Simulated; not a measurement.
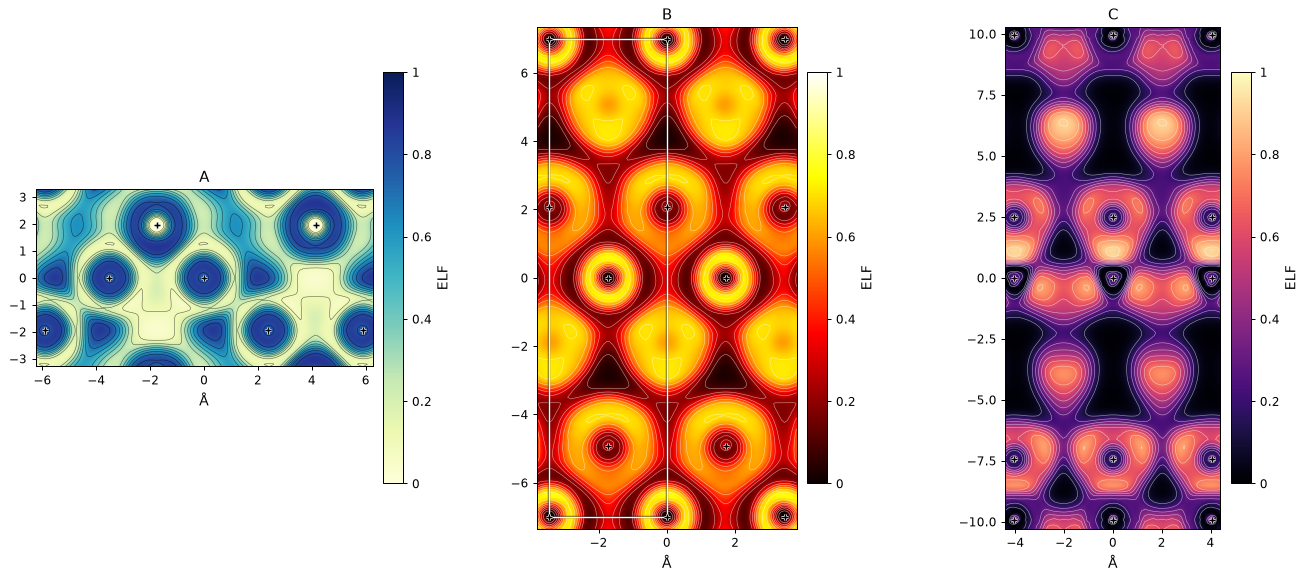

The electron localisation function of 3 systems, each on a plane through atoms (crosses mark nuclei in the plane).

The calculation used DFT PBE, scalar-relativistic, plane waves, PAW.

System 1: Ta5As4, the (110) plane of the conventional cell. Space group I4/m; computed without spin polarisation.

```
CELL_PARAMETERS angstrom
9.89211 0.00000 0.00000
0.00000 9.89211 0.00000
0.00000 0.00000 3.44486
ATOMIC_POSITIONS crystal
Ta 0.00000 0.00000 0.00000
Ta 0.50000 0.50000 0.50000
Ta 0.30573 0.63160 0.00000
Ta 0.80573 0.13160 0.50000
Ta 0.13160 0.19427 0.50000
Ta 0.63160 0.69427 0.00000
Ta 0.69427 0.36840 0.00000
Ta 0.19427 0.86840 0.50000
Ta 0.36840 0.30573 0.00000
Ta 0.86840 0.80573 0.50000
As 0.05214 0.71533 0.00000
As 0.55214 0.21533 0.50000
As 0.21533 0.44786 0.50000
As 0.71533 0.94786 0.00000
As 0.94786 0.28467 0.00000
As 0.44786 0.78467 0.50000
As 0.28467 0.05214 0.00000
As 0.78467 0.55214 0.50000
```

System 2: AlGaAs2, the (100) plane of the conventional cell. Space group R3m; a cell that goes back to a database of computed crystals (as listed there, or changed since), not necessarily the ambient phase.

```
Al Ga As
1.0
     4.05718    0.00000    0.00000
    -2.02859    3.51362    0.00000
     0.00000    0.00000   19.87172
Al Ga As
3 3 6
Direct
  0.66667 0.33333 0.33307
  0.33333 0.66667 0.66640
  0.00000 0.00000 0.99973
  0.33333 0.66667 0.16683
  0.00000 0.00000 0.50017
  0.66667 0.33333 0.83350
  0.00000 0.00000 0.12464
  0.66667 0.33333 0.45797
  0.33333 0.66667 0.79131
  0.33333 0.66667 0.29213
  0.00000 0.00000 0.62546
  0.66667 0.33333 0.95879
```

System 3: Hf2S, the (110) plane of the conventional cell. Space group P6₃/mmc; a cell that goes back to a database of computed crystals (as listed there, or changed since), not necessarily the ambient phase.

```
Hf S
1.0
     3.38818    0.00000    0.00000
    -1.69409    2.93425    0.00000
     0.00000    0.00000   11.80504
Hf S
4 2
Direct
  0.66667 0.33333 0.89940
  0.33333 0.66667 0.39940
  0.66667 0.33333 0.60060
  0.33333 0.66667 0.10060
  0.00000 0.00000 0.75000
  0.00000 0.00000 0.25000
```

Q: Match each panel to its system.

A: Panel A is system 3, Hf2S: the plane holds Hf and S. Hf–S (2.63 Å): the ELF peaks at about 0.85 in the valence shell of S, 0.8 Å from its nucleus, and is about 0.30 at the midpoint (no localised pair shows between them). Panel B is system 1, Ta5As4: the plane holds Ta and As. Ta–As (2.69 Å): the ELF is about 0.35 at the midpoint. Panel C is system 2, AlGaAs2: the plane holds Al, Ga and As. Al–As (2.48 Å): the ELF peaks at about 0.90 between the atoms (localised, covalent bonding).

Timing: 3 timed runs behind this (PBE cell relaxation; inputs of 4 to 9 atoms) needed 58 s to 17 min of wall time each, on 1 to 4 threads of various Arm Neoverse and Intel Xeon processors. Launch command of the longest: `dft run input.yaml --threads 2 --pin off --max-ram 5120MiB --backend cpu --events-out ev --progress --plain --runs-dir out`. The hosts were shared, and the program was a development build.
